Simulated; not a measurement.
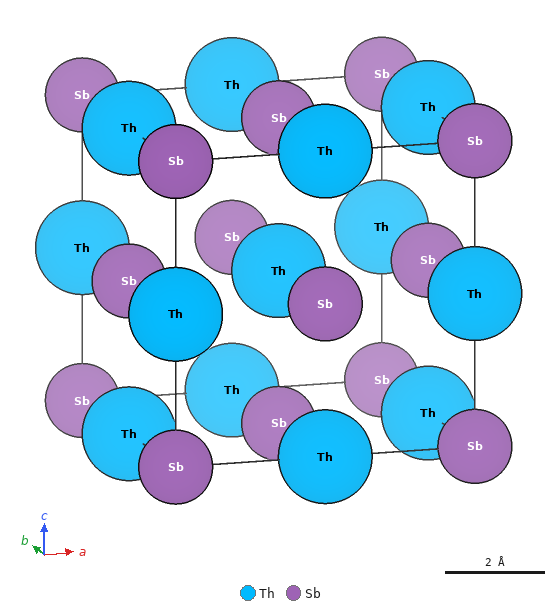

Reference structure: solid ThSb (set up in Fm-3m). The picture is a spheres-only view of the conventional cell (4 times the calculation's cell), seen slightly off an axis. Lengths and directions refer to the drawn axes.

The calculation used DFT, PBE, PAW with the program's default frozen-core files, scalar-relativistic. Settings: plane-wave cutoff 420 eV; k-point mesh 10 × 10 × 10; occupations fermi dirac; smearing width 0.03 eV; no spin polarisation.

The variant: All lengths are scaled by +1.3 % (volume +4.0 %), the atoms keeping their fractional coordinates. No relaxation follows.

### What does the calculation give for the changed structure?

It costs 14.4 meV per atom. Pressure: −0.3 GPa before, −3.1 GPa after. All forces vanish by symmetry. Among the bonded contacts that change: Sb–Th 3.189 → 3.231 Å. The space group stays Fm-3m (No. 225).

Timing: of two timed runs behind this (inputs of 2 atoms), the shorter took 5.8 s of wall time and the longer 7.1 s, on one thread (processor not recorded). The program was a development build.
